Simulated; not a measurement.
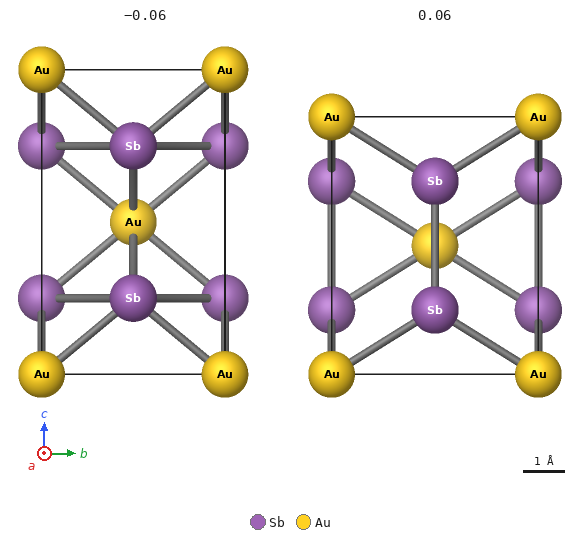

A crystal of Sb$_{2}$Au (set up in Fm-3m), under biaxial strain in the a–b plane (c relaxed, atoms fixed by symmetry), with energies (extrapolated to zero smearing) counted from the relaxed crystal, which is the row at zero; the cubic crystal is set up in a tetragonal cell with a = a(cubic)/√2 and c = a(cubic). The picture shows the first and the last member. Style: ball-and-stick. Shown: the cell of the calculation, along the a axis.

Computed with an electronic-structure code: DFT PBEsol, scalar-relativistic, plane waves, PAW. Set-up: plane-wave cutoff 420 eV; k-point mesh 8 × 8 × 6; occupations gaussian; smearing width 0.1 eV; no spin polarisation; force threshold 0.008 eV/Å.

```
strain  energy (meV/atom)  a (Å)  c (Å)
 −0.06              32.07  4.503  7.483
 −0.04              15.15  4.599  7.230
 −0.02               4.13  4.695  6.975
   0.0               0.00  4.791  6.775
  0.02               4.32  4.887  6.592
  0.04                  ?      ?      ?
  0.06              46.36  5.078  6.323
```

One row is withheld. What does the calculation give there?

A parabola through three neighbouring rows (0.0, 0.02, 0.06) gives, with Lagrange weights, (−0.3333)(0.00) + (1.0000)(4.32) + (0.3333)(46.36) = 19.77 meV/atom. The calculation gives 19.07 meV/atom (a = 4.982 Å, c = 6.442 Å). The estimate is 0.70 meV/atom too high. From the first member to the last: Sb–Sb 3.741 → 3.161 Å, Sb–Sb 3.184 → 3.591 Å, Au–Sb 2.927 → 2.991 Å.

The whole series:

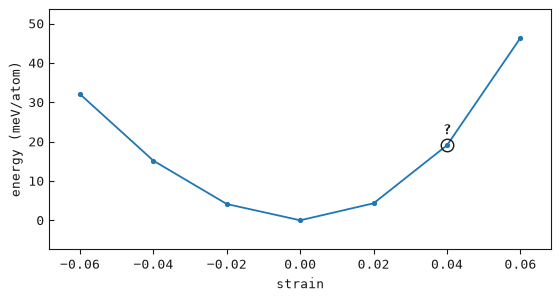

Whether another phase lies lower wasn't checked.

Wall time of the runs with 6 atoms in the input, where recorded: PBEsol single point, 32 s; PBEsol cell relaxation (6 runs), 2.7 to 4.3 min each. They ran on one thread of Arm Neoverse V1. Launch command: `dft run input.yaml --threads 1 --pin off --max-ram 2560MiB --backend cpu --events-out ev --progress --plain --runs-dir out`. This isn't a like-for-like benchmark. The hosts were shared, and the program was a development build.
